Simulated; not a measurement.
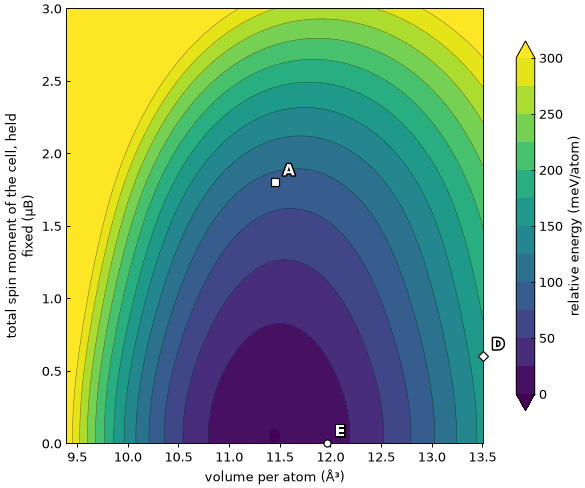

Ni₃Ge (Pm-3m, No. 221; 4 atoms in the cell). 
- The energy is mapped over volume and a fixed ferromagnetic moment.
- The first coordinate is: volume per atom; the second: total spin moment of the cell, held fixed.
- Nothing is relaxed (shape and fractional coordinates fixed).
- Grid: 9 × 11 points.
- Points are written as (first, second).
- Energies: meV/atom, counted from the lowest grid point.
- The moment is held fixed and parallel; antiferromagnetic orders weren't tried.
- Computed with DFT PBE, scalar-relativistic, plane waves, PAW. Settings: cutoff 520 eV, k-mesh 12×12×12, gaussian smearing 0.15 eV.

In the figure: filled contours, one colour for all values above the top of the scale, lettered points. Between grid points the surface is interpolated.

Is E the lowest point of the computed grid?

Answer. No. E lies 13 meV/atom above the lowest grid point, which is at (11.45 Å³, 0.0 μB).

Rank the lettered points by energy, lowest first.

Answer. E (13 meV/atom), A (92 meV/atom), D (168 meV/atom).

The run behind this (4 atoms in its input) took 11 min of wall time on 4 threads of Intel Xeon Platinum 8488C (Sapphire Rapids). Launch command: `dft run input.yaml --threads 4 --pin off --max-ram 8192MiB --backend cpu --events-out ev --progress --plain --runs-dir out`. The host was shared, and the program was a development build.
